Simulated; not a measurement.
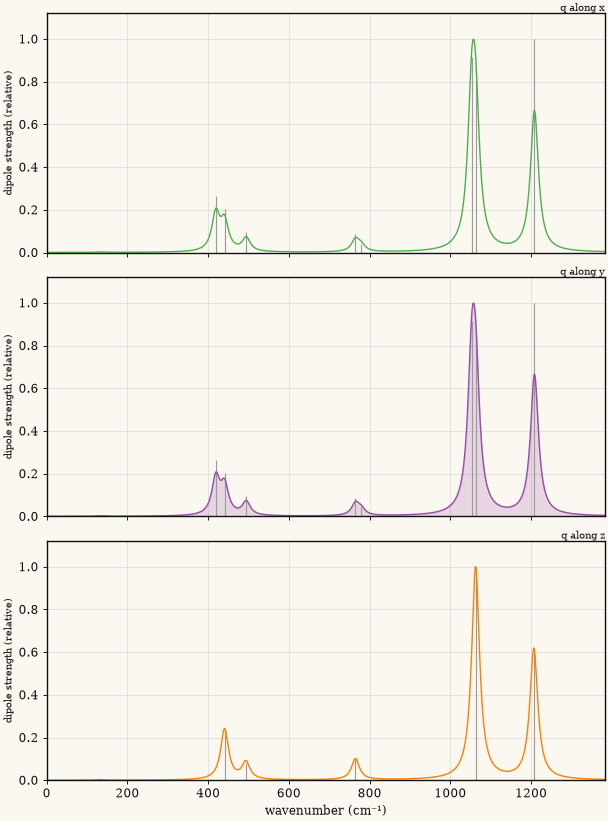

How it was computed, with an electronic-structure code: optical phonons of an insulator on the approach to the zone centre along x, y and z with the field of polar modes, imaginary frequencies are negative; plane waves with PAW datasets. Level: PBEsol, no spin polarisation.

- wave cutoff: 420 eV
- k mesh: 6×6×6
- occupations: fixed
- pressure: 0 GPa

The given structure:
```yaml
crystal:
  lattice:
    - [-2.49198, 2.49198, 3.66801]
    - [2.49198, -2.49198, 3.66801]
    - [2.49198, 2.49198, -3.66801]
  atoms:
    - { symbol: Si, position: [0.00000, 0.00000, 0.00000] }
    - { symbol: Si, position: [0.75000, 0.25000, 0.50000] }
    - { symbol: O, position: [0.97109, 0.62500, 0.84609] }
    - { symbol: O, position: [0.37500, 0.22109, 0.34609] }
    - { symbol: O, position: [0.77891, 0.12500, 0.15391] }
    - { symbol: O, position: [0.87500, 0.02891, 0.65391] }
```

Caption: Polar optical modes, transverse and longitudinal, for each direction of approach to the zone centre for SiO₂, space group I-42d (No. 122). Lines are broadened by Lorentzians of 24 cm⁻¹ full width; each panel is scaled to its strongest line.

Along x the polar lines lie at 418.9, 440.6, 494.3, 764.8, 778.6, 1052.6, 1062.4, 1208.2 cm⁻¹; along y the polar lines lie at 418.9, 440.6, 494.3, 764.8, 778.6, 1052.6, 1062.4, 1208.2 cm⁻¹; along z the polar lines lie at 440.6, 493.4, 764.8, 1062.4, 1206.6 cm⁻¹ (lines above 2 % of the strongest).

Time and hardware: the PBEsol phonon run behind this took 81 s on 2 threads of AMD EPYC 7B13 (Zen 3), with a peak memory of 1.2 GiB. Command: `dft run input.yaml --threads 2 --pin off --max-ram 7168MiB --backend cpu --events-out ev --progress --plain --runs-dir out`. The host was shared with other jobs. The program was a development build.
